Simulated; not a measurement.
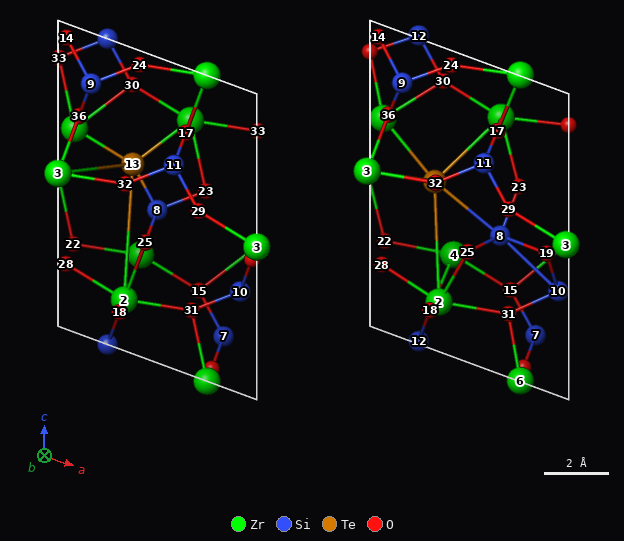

Two geometries of a defect cell of composition Zr₆Si₆TeO₂₃, drawn at one scale. One is the start of a relaxation, the other its converged end. A ball-and-stick model of the cell of the calculation (origin shifted), seen along the b axis.

All numbers below come from DFT PBE, scalar-relativistic, plane waves, PAW. (plane-wave cutoff 420 eV; k-point mesh 2 × 2 × 2; occupations gaussian; smearing width 0.02 eV; no spin polarisation; atoms relaxed in a fixed cell; force threshold 0.03 eV/Å; at most 40 steps)

Which of the two is the end point?

Answer. The right one is the relaxed one. After 14 accepted moves (16 points after the start) the energy has fallen by 15.436 eV per cell of the calculation. The largest force component goes from 37 to 0.026 eV/Å. The line search rejected the trial step at point 12 of the run, counted from 0. 1 step only repeated the SCF at the same geometry. The atom that moves furthest is a Si atom (1.27 Å roughly along [3 0 −1]). By element the largest moves are Si 1.27 Å, Te 0.63 Å, O 0.58 Å, Zr 0.33 Å. The cell doesn't change. Near-neighbour distances that change, for instance: O–Si 3.582 → 1.955 Å, Si–Si 3.663 → 2.533 Å, Si–Te 1.639 → 2.679 Å, Si–Te 3.343 → 2.629 Å. New near contacts form: O–Si (3.58 → 1.95 Å), Si–Si (3.66 → 2.53 Å), Si–Te (3.34 → 2.63 Å). Bond angles that change, for instance: Zr–O–Si 99.0° → 144.7°, Zr–O–Si 149.7° → 106.1°, Te–Si–O 116.1° → 74.1°. Cost: 100 s on 8 threads of Arm Neoverse V1, with other jobs on the host, peak memory 2 GiB.

Limits of the set-up: the periodic images lie only 6.7 Å apart, so the values are limited by the cell's size.
